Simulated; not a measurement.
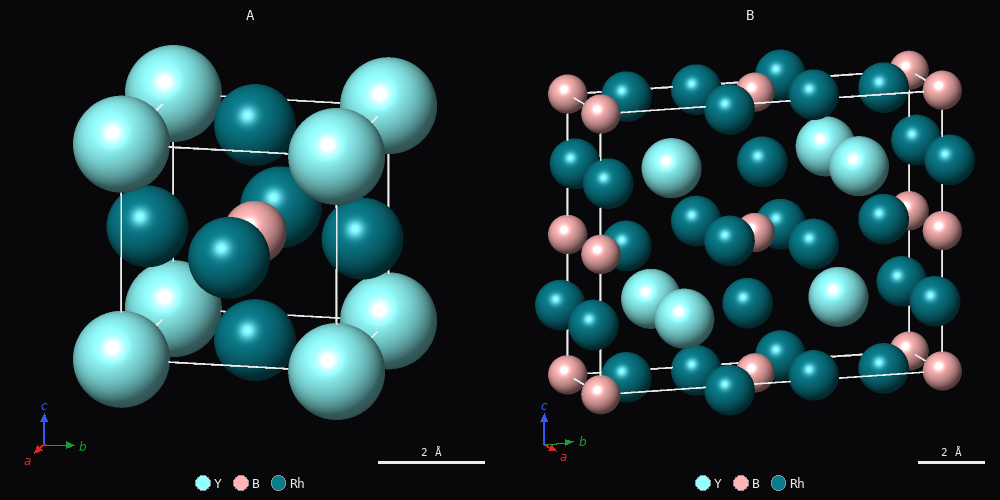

Two structures of YBRh₃, each relaxed to rest (conventional cells in solid outline, small ones repeated, not to one scale). Method: DFT PBE, scalar-relativistic, plane waves, PAW, without spin polarisation.

What structure does each panel show?

Answer. A: cubic antiperovskite, Pm-3m. B: 20 atoms a cell on a base-centred orthorhombic lattice, Cmcm.

Which polymorph is favoured?

Answer. A is lower, by 389 meV/atom at this level of theory (energies at zero smearing). Volumes: A 14.8, B 15.3 Å³/atom.

One or both may be structure types tried for this composition rather than known phases.

Of two timed runs behind this (PBE cell relaxation), the shorter needed 24 s of wall time and the longer 8.6 min, on one thread of Arm Neoverse V1 or Intel Xeon Platinum 8488C (Sapphire Rapids). Shared hosts; development build.
